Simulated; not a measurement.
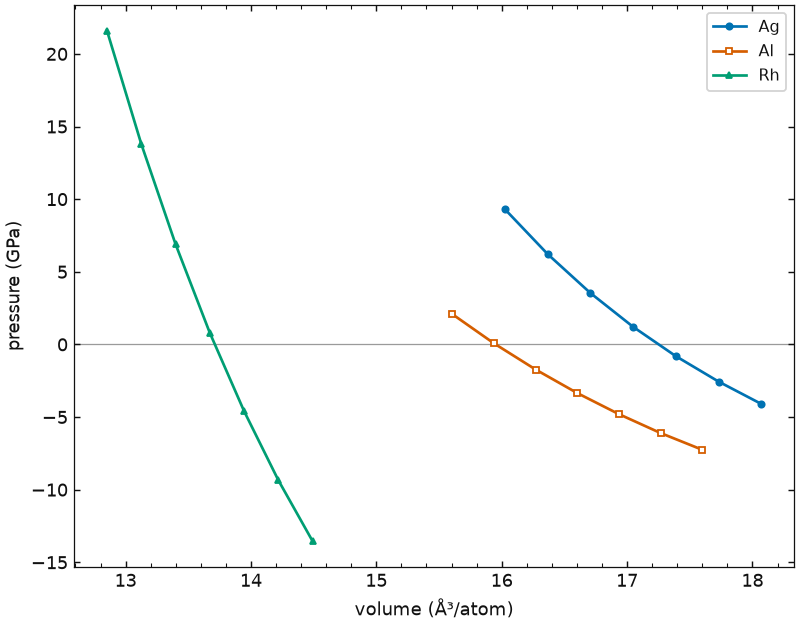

The plot gives the computed pressure against volume, with one curve for each element, for Ag, Al and Rh (all in space group Fm-3m (No. 225)).

Method: plane-wave DFT, no spin polarisation; energies at scaled volumes of the given cell, shape and fractions fixed, counted from the fit's minimum, third-order Birch-Murnaghan fit. Level: r2SCAN.

```json
{"setting": "occupations", "value": "Fermi–Dirac"}
{"setting": "smearing width", "value": "0.05 eV"}
{"setting": "potentials", "value": "built-in PAW"}
{"setting": "wave cutoff", "value": "500 eV"}
{"setting": "density cutoff", "value": "2000 eV"}
```

Settings that differ: Ag: k mesh 11×11×11; Al: k mesh 11×11×11; Rh: k mesh 12×12×12.

> Order the curves by fitted equilibrium volume, smallest first.

Rh 13.710, Al 15.950, Ag 17.247 Å³/atom.

> Order the curves by fitted bulk modulus, smallest first.

Al 91.1, Ag 101.1, Rh 282.5 GPa.

> For Ag: how does the pressure vary with volume?

It falls from 9.31 GPa at volume 16.03 Å³/atom to −4.10 GPa at 18.07 Å³/atom, and changes sign near 17.25 Å³/atom.

> For Al: how does the pressure vary with volume?

It falls from 2.08 GPa at volume 15.61 Å³/atom to −7.25 GPa at 17.60 Å³/atom, and changes sign near 15.95 Å³/atom.

Timing: 3 timed runs behind this (r2SCAN equation of state) needed 7.1 to 9.2 s of wall time each, on 2 threads of various AMD EPYC, Arm Neoverse and Intel Xeon processors. The hosts were shared, and the program was a development build.
